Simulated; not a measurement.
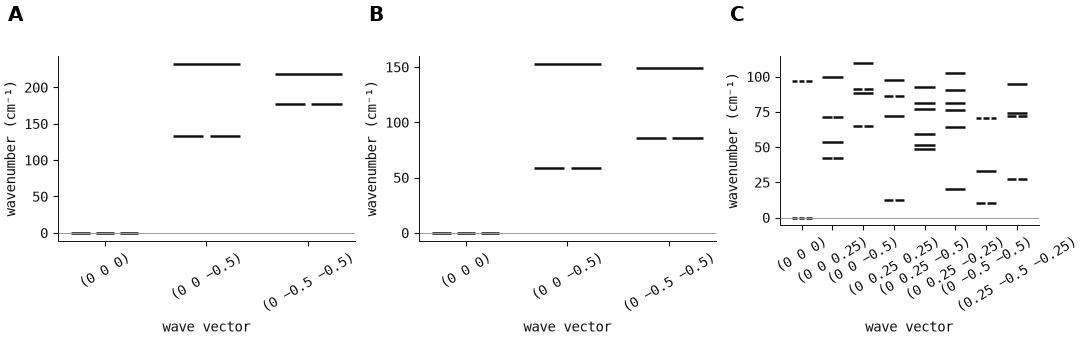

Each panel shows the phonon frequencies at several wave vectors (in fractions of the reciprocal vectors of the given cell) for one of these solids: Au, Fm-3m (No. 225), 17.0 Å³/atom; BiTe, Fm-3m (No. 225), 32.8 Å³/atom; Rh, Fm-3m (No. 225), 13.8 Å³/atom.

Method: harmonic phonon frequencies at the irreducible points of a q mesh with atoms at rest in the given cell, q in fractions of the reciprocal cell vectors, no long-range term at q = 0, imaginary frequencies are negative, the first points where there are many; plane waves with PAW datasets. Level: PBEsol, no spin polarisation.

Question: Which panel belongs to which solid?

Answer: A is Rh (modes from 0.0 to 232.0 cm⁻¹); B is Au (modes from 0.0 to 152.7 cm⁻¹); C is BiTe (modes from 0.0 to 109.4 cm⁻¹).

For Au, limits of the calculation: metal sensitive to the k mesh.

For BiTe, limits of the calculation: levels loosely converged; metal sensitive to the k mesh; vibrations at or below zero.

For Rh, limits of the calculation: metal sensitive to the k mesh.

Run times: 3 timed runs behind this (PBEsol phonon) took 53 s to 17 min of wall time each, on 1 to 2 threads of various AMD EPYC and Intel Xeon processors. The hosts were shared, so the times are rough. The program was a development build.
